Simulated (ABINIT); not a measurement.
Run report: ZrB₂, optical-spectrum calculation (part 2 of 2)

Continued. System: ZrB₂ (P6/mmm, 3 atoms in the cell). Method: Kohn-Sham DFT of a periodic cell, LDA, PseudoDojo NC SR LDA v0.4 stringent, no spin polarisation (ABINIT 10.8.3); cutoff 925.19 eV, 12×12×8 k-mesh, fermi-dirac of 0.05 eV. The structure derives from an entry of the Crystallography Open Database.

Geometry of the input (Å; fractional positions):
```
3.1700  0.0000  0.0000
-1.5850  2.7453  0.0000
0.0000  0.0000  3.5330
Zr 0.0000  0.0000  0.0000
B  0.6667  0.3333  0.5000
B  0.3333  0.6667  0.5000
```

Log, continued
```
--- !ResultsGS
iteration_state: {dtset: 1, }
comment   : Summary of ground state results
lattice_vectors:
- [  5.9904318,   0.0000000,   0.0000000, ]
- [ -2.9952159,   5.1878661,   0.0000000, ]
- [  0.0000000,   0.0000000,   6.6764024, ]
lattice_lengths: [   5.99043,    5.99043,    6.67640, ]
lattice_angles: [ 90.000,  90.000, 120.000, ] # degrees, (23, 13, 12)
lattice_volume:   2.0748629E+02
convergence: {deltae:  1.371E-12, res2:  7.300E-14, residm:  1.264E-03, diffor: null, }
etotal    :  -5.67182947E+01
entropy   :   0.00000000E+00
fermie    :   4.56128249E-01
cartesian_stress_tensor: # hartree/bohr^3
- [  3.03256373E-04,   0.00000000E+00,   0.00000000E+00, ]
- [  0.00000000E+00,   3.03256373E-04,   0.00000000E+00, ]
- [  0.00000000E+00,   0.00000000E+00,   2.96203479E-04, ]
pressure_GPa:  -8.8529E+00
xred      :
- [  0.0000E+00,   0.0000E+00,   0.0000E+00, Zr]
- [  6.6667E-01,   3.3333E-01,   5.0000E-01,  B]
- [  3.3333E-01,   6.6667E-01,   5.0000E-01,  B]
cartesian_forces: # hartree/bohr
- [  2.34109899E-31,   1.35163413E-31,  -0.00000000E+00, ]
- [  9.36439595E-31,   2.97359509E-30,  -0.00000000E+00, ]
- [ -1.17054949E-30,  -3.10875850E-30,  -0.00000000E+00, ]
force_length_stats: {min:   2.70326826E-31, max:   3.32183165E-30, mean:   2.23657317E-30, }
...

 Integrated electronic density in atomic spheres:
 ------------------------------------------------
 Atom  Sphere_radius  Integrated_density
    1        2.00000          8.44173999
    2        2.00000          2.64135580
    3        2.00000          2.64135580
================================================================================

 ----iterations are completed or convergence reached----

 Mean square residual over all n,k,spin=   53.489E-07; max=  12.640E-04
 reduced coordinates (array xred) for    3 atoms
       0.000000000000      0.000000000000      0.000000000000
       0.666666666667      0.333333333333      0.500000000000
       0.333333333333      0.666666666667      0.500000000000
 rms dE/dt=  6.7258E-30; max dE/dt=  1.2622E-29; dE/dt below (all hartree)
    1       0.000000000000      0.000000000000      0.000000000000
    2      -0.000000000000     -0.000000000000      0.000000000000
    3       0.000000000000      0.000000000000      0.000000000000

 cartesian coordinates (angstrom) at end:
    1      0.00000000000000     0.00000000000000     0.00000000000000
    2      1.58500000000000     0.91510017666667     1.76650000000000
    3     -0.00000000000000     1.83020035333333     1.76650000000000

 cartesian forces (hartree/bohr) at end:
    1      0.00000000000000     0.00000000000000    -0.00000000000000
    2      0.00000000000000     0.00000000000000    -0.00000000000000
    3     -0.00000000000000    -0.00000000000000    -0.00000000000000
 frms,max,avg= 1.5212140E-30 3.1087585E-30   0.000E+00  0.000E+00  0.000E+00 h/b

 cartesian forces (eV/Angstrom) at end:
    1      0.00000000000000     0.00000000000000    -0.00000000000000
    2      0.00000000000000     0.00000000000000    -0.00000000000000
    3     -0.00000000000000    -0.00000000000000    -0.00000000000000
 frms,max,avg= 7.8223970E-29 1.5985879E-28   0.000E+00  0.000E+00  0.000E+00 e/A
 length scales=  1.889726125908  1.889726125908  1.889726125908 bohr
              =  1.000000000000  1.000000000000  1.000000000000 angstroms
 Fermi (or HOMO) energy (hartree) =   0.45613   Average Vxc (hartree)=  -0.47113
 Eigenvalues (hartree) for nkpt=  76  k points:
 kpt#   1, nband= 13, wtk=  0.00174, kpt=  0.0000  0.0000  0.0625 (reduced coord)
  -1.33076   -0.53182   -0.51045   -0.51045   -0.00874    0.33710    0.35654    0.35654
   0.38567    0.56321    0.56321    0.59951    0.59952
      occupation numbers for kpt#   1
   2.00000    2.00000    2.00000    2.00000    2.00000    2.00000    2.00000    2.00000
   2.00000    0.00000    0.00000    0.00000    0.00000
 prteigrs : prtvol=0 or 1, do not print more k-points.

--- !EnergyTerms
iteration_state     : {dtset: 1, }
comment             : Components of total free energy in Hartree
kinetic             :  1.86003937739880E+01
hartree             :  6.21217117352986E+00
xc                  : -1.25350863458625E+01
Ewald energy        : -4.82953939517116E+01
psp_core            :  2.19159387141103E+00
local_psp           : -2.81955740818382E+01
non_local_psp       :  5.30374255656094E+00
internal            : -5.67181530039225E+01
'-kT*entropy'       : -1.41695522740592E-04
total_energy        : -5.67182946994453E+01
total_energy_eV     : -1.54338342427998E+03
band_energy         : -3.19943816661823E+00
...

 Cartesian components of stress tensor (hartree/bohr^3)
  sigma(1 1)=  3.03256373E-04  sigma(3 2)=  0.00000000E+00
  sigma(2 2)=  3.03256373E-04  sigma(3 1)=  0.00000000E+00
  sigma(3 3)=  2.96203479E-04  sigma(2 1)=  0.00000000E+00

-Cartesian components of stress tensor (GPa)         [Pressure= -8.8529E+00 GPa]
- sigma(1 1)=  8.92211052E+00  sigma(3 2)=  0.00000000E+00
- sigma(2 2)=  8.92211052E+00  sigma(3 1)=  0.00000000E+00
- sigma(3 3)=  8.71460723E+00  sigma(2 1)=  0.00000000E+00

================================================================================
== DATASET  2 ==================================================================

--- !DatasetInfo
iteration_state: {dtset: 2, }
dimensions: {natom: 3, nkpt: 76, mband: 19, nsppol: 1, nspinor: 1, nspden: 1, mpw: 1983, }
cutoff_energies: {ecut:  34.0, pawecutdg:  -1.0, }
electrons: {nelect:   1.80000000E+01, charge:   0.00000000E+00, occopt:   3.00000000E+00, tsmear:   1.83747000E-03, }
meta: {optdriver: 0, ionmov: 0, optcell: 0, iscf: -3, paral_kgb: 0, }
...

 mkfilename : getden/=0, take file _DEN from output of DATASET   1.

 Exchange-correlation functional for the present dataset will be:
  LDA: Perdew-Wang 92 LSD fit to Ceperley-Alder data - ixc=7
  J.P.Perdew and Y.Wang, PRB 45, 13244 (1992)

 Real(R)+Recip(G) space primitive vectors, cartesian coordinates (Bohr,Bohr^-1):
 R(1)=  5.9904318  0.0000000  0.0000000  G(1)=  0.1669329  0.0963787  0.0000000
 R(2)= -2.9952159  5.1878661  0.0000000  G(2)=  0.0000000  0.1927575  0.0000000
 R(3)=  0.0000000  0.0000000  6.6764024  G(3)=  0.0000000  0.0000000  0.1497813
 Unit cell volume ucvol=  2.0748629E+02 bohr^3
 Angles (23,13,12)=  9.00000000E+01  9.00000000E+01  1.20000000E+02 degrees

 getcut: wavevector=  0.0000  0.0000  0.0000  ngfft=  32  32  36
         ecut(hartree)=     34.000   => boxcut(ratio)=   2.03511
--------------------------------------------------------------------------------

================================================================================

--- !BeginCycle
iteration_state: {dtset: 2, }
solver: {iscf: -3, nstep: 120, nline: 4, wfoptalg: 0, }
tolerances: {tolwfr: 1.00E-12, }
...

     iter   Etot(hartree)      deltaE(h)  residm     vres2
 Non-SCF case, kpt    1 (  0.00000  0.00000  0.06250), residuals and eigenvalues=
  5.79E-13  2.92E-13  5.74E-13  2.19E-13  1.74E-13  4.95E-13  3.92E-13  2.85E-13
  9.20E-13  4.80E-13  3.51E-13  4.72E-13  3.68E-13  3.63E-13  6.91E-13  4.21E-13
  6.47E-13  1.53E-12  1.14E-08
 -1.3308E+00 -5.3182E-01 -5.1045E-01 -5.1045E-01 -8.7420E-03  3.3710E-01
  3.5654E-01  3.5654E-01  3.8567E-01  5.6321E-01  5.6321E-01  5.9951E-01
  5.9951E-01  6.3678E-01  6.5785E-01  6.5785E-01  7.3540E-01  7.9689E-01
  1.0364E+00
 prteigrs : prtvol=0 or 1, do not print more k-points.

--- !ResultsGS
iteration_state: {dtset: 2, }
comment   : Summary of ground state results
lattice_vectors:
- [  5.9904318,   0.0000000,   0.0000000, ]
- [ -2.9952159,   5.1878661,   0.0000000, ]
- [  0.0000000,   0.0000000,   6.6764024, ]
lattice_lengths: [   5.99043,    5.99043,    6.67640, ]
lattice_angles: [ 90.000,  90.000, 120.000, ] # degrees, (23, 13, 12)
lattice_volume:   2.0748629E+02
convergence: {deltae:  0.000E+00, res2:  0.000E+00, residm:  9.998E-13, diffor:  0.000E+00, }
etotal    :  -5.67182947E+01
entropy   :   0.00000000E+00
fermie    :   4.56128249E-01
cartesian_stress_tensor: null
pressure_GPa: null
xred      :
- [  0.0000E+00,   0.0000E+00,   0.0000E+00, Zr]
- [  6.6667E-01,   3.3333E-01,   5.0000E-01,  B]
- [  3.3333E-01,   6.6667E-01,   5.0000E-01,  B]
cartesian_forces: null
force_length_stats: {min: null, max: null, mean: null, }
...

 Integrated electronic density in atomic spheres:
 ------------------------------------------------
 Atom  Sphere_radius  Integrated_density
    1        2.00000          8.44173995
    2        2.00000          2.64135580
    3        2.00000          2.64135580
================================================================================

 ----iterations are completed or convergence reached----

 Mean square residual over all n,k,spin=   52.244E-14; max=  99.978E-14
 reduced coordinates (array xred) for    3 atoms
       0.000000000000      0.000000000000      0.000000000000
       0.666666666667      0.333333333333      0.500000000000
       0.333333333333      0.666666666667      0.500000000000

 cartesian coordinates (angstrom) at end:
    1      0.00000000000000     0.00000000000000     0.00000000000000
    2      1.58500000000000     0.91510017666667     1.76650000000000
    3     -0.00000000000000     1.83020035333333     1.76650000000000
 length scales=  1.889726125908  1.889726125908  1.889726125908 bohr
              =  1.000000000000  1.000000000000  1.000000000000 angstroms
 Eigenvalues (hartree) for nkpt=  76  k points:
 kpt#   1, nband= 19, wtk=  0.00174, kpt=  0.0000  0.0000  0.0625 (reduced coord)
  -1.33076   -0.53182   -0.51045   -0.51045   -0.00874    0.33710    0.35654    0.35654
   0.38567    0.56321    0.56321    0.59951    0.59951    0.63678    0.65785    0.65785
   0.73540    0.79689    1.03641
      occupation numbers for kpt#   1
   2.00000    2.00000    2.00000    2.00000    2.00000    2.00000    2.00000    2.00000
   2.00000    0.00000    0.00000    0.00000    0.00000    0.00000    0.00000    0.00000
   0.00000    0.00000    0.00000
 prteigrs : prtvol=0 or 1, do not print more k-points.

--- !EnergyTerms
iteration_state     : {dtset: 2, }
comment             : Components of total free energy in Hartree
kinetic             :  1.86003936665009E+01
hartree             :  6.21217117352986E+00
xc                  : -1.25350863458625E+01
Ewald energy        : -4.82953939517116E+01
psp_core            :  2.19159387141103E+00
local_psp           : -2.81955740818382E+01
non_local_psp       :  5.30374262044601E+00
internal            : -5.67181530475245E+01
'-kT*entropy'       : -1.41695523631243E-04
total_energy        : -5.67182947430482E+01
...

--- !EnergyTermsDC
iteration_state     : {dtset: 2, }
comment             : '"Double-counting" decomposition of free energy'
band_energy         : -3.19943816289755E+00
Ewald energy        : -4.82953939517116E+01
psp_core            :  2.19159387141103E+00
xc_dc               : -7.41491476072252E+00
internal            : -5.67181530039206E+01
'-kT*entropy'       : -1.41695523631243E-04
total_energy_dc     : -5.67182946994443E+01
...

================================================================================
== DATASET  3 ==================================================================

--- !DatasetInfo
iteration_state: {dtset: 3, }
dimensions: {natom: 3, nkpt: 76, mband: 15, nsppol: 1, nspinor: 1, nspden: 1, mpw: 1983, }
cutoff_energies: {ecut:  34.0, pawecutdg:  -1.0, }
electrons: {nelect:   1.80000000E+01, charge:   0.00000000E+00, occopt:   3.00000000E+00, tsmear:   1.83747000E-03, }
meta: {optdriver: 8, wfk_task: 7, }
...

 mkfilename : getwfk/=0, take file _WFK from output of DATASET   2.

 Exchange-correlation functional for the present dataset will be:
  LDA: Perdew-Wang 92 LSD fit to Ceperley-Alder data - ixc=7
  J.P.Perdew and Y.Wang, PRB 45, 13244 (1992)

--------------------------------------------------------------------------------

 Computation of velocity matrix elements (DDK)

 Parameters extracted from the Abinit header:
    ecut:     34.0
    nkpt:    1152
    mband:   19
    nsppol:  1
    nspinor: 1
    useylm:  0
    inclvkb: 2
    bmin: 1, bmax: 19
    Computing diagonal and off-diagonal matrix elements
    Between band index bmin: 1, bmax: 19

== END DATASET(S) ==============================================================
================================================================================

 -outvars: echo values of variables after computation  --------
            acell      1.8897261259E+00  1.8897261259E+00  1.8897261259E+00 Bohr
           etotal1    -5.6718294699E+01
           etotal2    -5.6718294699E+01
           etotal3     0.0000000000E+00
            fcart1     2.3410989882E-31  1.3516341310E-31 -0.0000000000E+00
                       9.3643959528E-31  2.9735950883E-30 -0.0000000000E+00
                      -1.1705494941E-30 -3.1087585014E-30 -0.0000000000E+00
            fcart3     0.0000000000E+00  0.0000000000E+00  0.0000000000E+00
                       0.0000000000E+00  0.0000000000E+00  0.0000000000E+00
                       0.0000000000E+00  0.0000000000E+00  0.0000000000E+00
            rprim      3.1700000000E+00  0.0000000000E+00  0.0000000000E+00
                      -1.5850000000E+00  2.7453005300E+00  0.0000000000E+00
                       0.0000000000E+00  0.0000000000E+00  3.5330000000E+00
           strten1     3.0325637264E-04  3.0325637262E-04  2.9620347913E-04
                       0.0000000000E+00  0.0000000000E+00  0.0000000000E+00
           strten3     0.0000000000E+00  0.0000000000E+00  0.0000000000E+00
                       0.0000000000E+00  0.0000000000E+00  0.0000000000E+00
           xangst      0.0000000000E+00  0.0000000000E+00  0.0000000000E+00
                       1.5850000000E+00  9.1510017667E-01  1.7665000000E+00
                      -5.8656783134E-17  1.8302003533E+00  1.7665000000E+00
             xred      0.0000000000E+00  0.0000000000E+00  0.0000000000E+00
                       6.6666666667E-01  3.3333333333E-01  5.0000000000E-01
                       3.3333333333E-01  6.6666666667E-01  5.0000000000E-01
 Calculation completed.
```

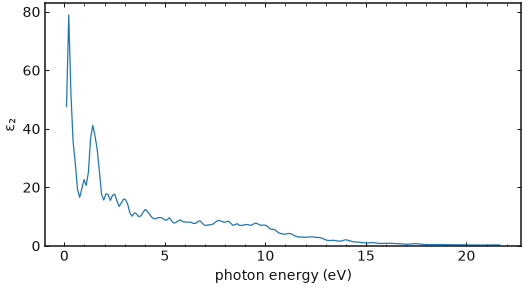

Imaginary part of the dielectric function (first component that the program prints). The highest peak, 78.9, lies at 0.22 eV.

Summary

| quantity | value |
| --- | --- |
| outcome | converged |
| space group (tolerance 0.01 Å) | P6/mmm (191) |
| electrons treated | 18 |
| free energy | −1543.3834 eV |
| Fermi energy of the self-consistent step | 12.412 eV |
| pressure | −8.85 GPa |
| largest force (length of the vector) | under 0.001 eV/Å |
| hardware | 1 thread of Arm Neoverse V2, 24 GiB of memory available, shared host |

Points of doubt noted for this run: no intraband term. The cell is under a tension of 8.9 GPa at this level, so it is not at its equilibrium volume.
